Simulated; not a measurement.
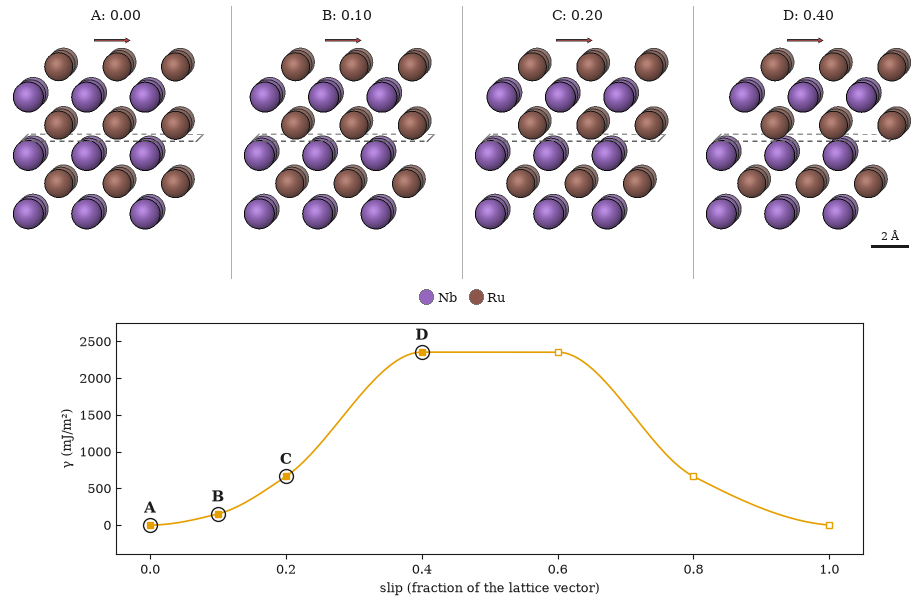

A scan of crystalline NbRu (Pm-3m): the crystal above a cut along the (1 0 0) plane of the conventional cell (between a plane of Nb below and one of Ru above, 1.59 Å apart) is slid rigidly by fractions of an in-plane lattice vector 3.17 Å long (a generalised stacking fault). One cut stands in each cell, which starts 9.5 Å high; nothing is relaxed, and the dashed outline marks the cut, the arrow on top the direction of slip. The lettered frames are marked on the plot. Hollow markers are points alike by symmetry, not computed again. The picture is a spheres-only view of the layers on both sides of the cut, seen from the side, nearly along the cut plane.

Computed with an electronic-structure code, DFT PBE, scalar-relativistic, plane waves, PAW. Set-up: plane-wave cutoff 420 eV; k-point mesh 19 × 19 × 7; occupations gaussian; smearing width 0.15 eV; no spin polarisation. Energies (free energies at the smearing named) are counted from the relaxed crystal.

Read off the main features of the energy profile.

The curve starts and ends at zero, since a full lattice vector restores the crystal. Its highest computed point is 2354 mJ/m² at slip 0.40 and 0.60. The points are too sparse to place its extrema closely. Relaxation across the fault would lower the values.

Cost: 4 of the runs behind this (PBE single point; inputs of 6 atoms) took 35 s to 2.3 min of wall time each, on 2 threads of Arm Neoverse V1. Launch command: `dft run input.yaml --threads 2 --pin off --max-ram 5120MiB --backend cpu --events-out ev --progress --plain --runs-dir out`. The hosts were shared, so the times are rough. The program was a development build.
